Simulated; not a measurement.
System: Ta₂C, space group P-3m1 (No. 164).

Starting cell:
```xyz
6
Lattice="-3.1102 0.0000 0.0000 -1.5551 -2.6935 0.0000 0.0000 0.0000 9.8846" Properties=species:S:1:pos:R:3 pbc="T T T"
Ta   -1.5551   -0.8978    8.6666
Ta   -1.5551   -0.8978    3.7243
Ta   -3.1102   -1.7957    1.2180
Ta   -3.1102   -1.7957    6.1603
C    -1.5551   -2.6935    7.4134
C    -1.5551   -2.6935    2.4711
```

Method: rigid opening of a crystal across a plane by lengthening cell vector c along the normal, one cut a cell, unrelaxed, by plane-wave density functional theory with PAW datasets, free energies less that of the undisturbed cell; scalar-relativistic. Level: r2SCAN, no spin polarisation.

- wave cutoff: 500 eV
- k mesh: 17×17×5
- occupations: Gaussian
- smearing width: 0.15 eV
- k shift: (0, 0, 0) (mesh steps)
- start: relaxed
- height of the cut: 0 (fraction of cell vector c)

What does the calculation give for the separation energy and traction against opening? The opening takes the values 0.0, 0.5, 1.0, 2.0, 3.0, 6.0 Å.

The energy levels off at about 6270 mJ/m², the work of separating the two rigid halves, or 3140 mJ/m² for each new face on average. The separation energy rises from 0.0 mJ/m² at opening 0.0 Å to 6270.3 mJ/m² at 6.0 Å. The traction goes from 0.05 GPa at opening 0.0 Å to 0.02 GPa at 6.0 Å, not monotonically, with a high of 40.19 GPa at 0.5 Å. The greatest sampled traction is 40.2 GPa. The opening at greatest traction is 0.5 Å.

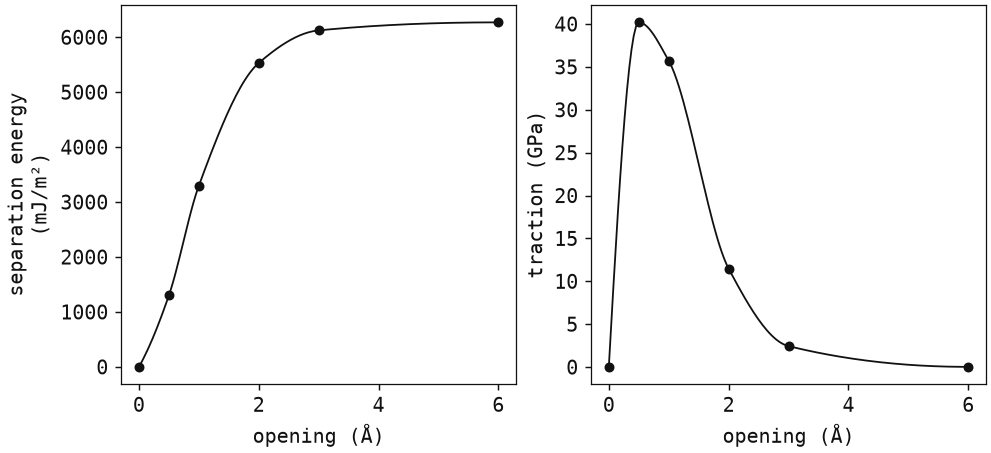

Run times: 6 of the runs behind this (r2SCAN single point; inputs of 6 atoms) took 45 to 99 s of wall time each (median 53 s), on 2 threads of Intel Xeon at 2.5 GHz (Skylake/Cascade Lake). Launch command: `dft run input.yaml --threads 2 --pin off --max-ram 5120MiB --backend cpu --events-out ev --progress --plain --runs-dir out`. The hosts were shared with other jobs. The program was a development build.
